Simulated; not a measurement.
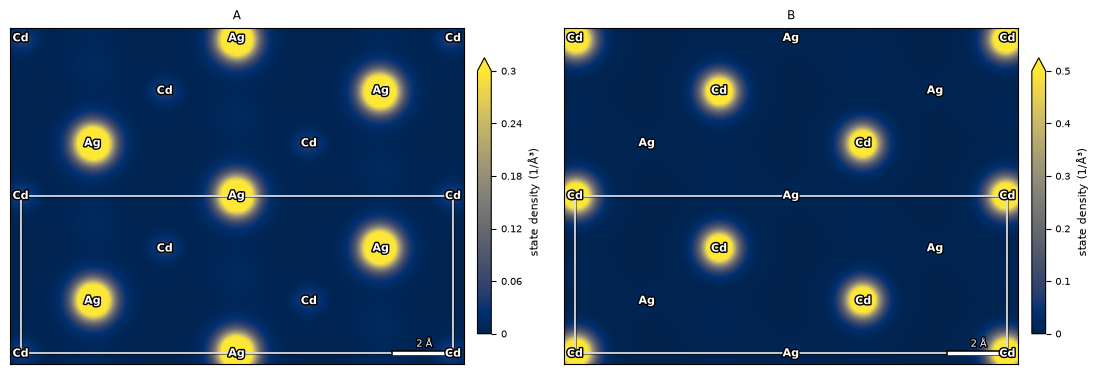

CdAg: densities of the states in two energy windows, on the (110) plane of the conventional cell.

Space group R-3m; the calculation finds a residual pressure of about −7 GPa at this fixed cell. The cell comes from a database of computed structures, not from a measurement.

All numbers below come from an electronic-structure code, DFT LDA, scalar-relativistic, plane waves, PAW.

In a PAW calculation such maps are meaningful between the atoms, not at the nuclei.

Match the panels to the energy ranges (zero at the Fermi level): −9.8 to −6.5 eV and −6.5 to −3.2 eV.

Panel A: −6.5 to −3.2 eV, the middle third of the occupied valence band, mainly Ag 4d (90 %).
Panel B: −9.8 to −6.5 eV, the lower third of the occupied valence band, mainly Cd 4d (90 %).
The characters are Löwdin shares on a minimal set of atomic orbitals.

Time and hardware: of two timed runs behind this (inputs of 2 atoms), the shorter took 55 s of wall time and the longer 81 s, on one thread of Arm Neoverse N1. The hosts were shared with other jobs. The program was a development build.
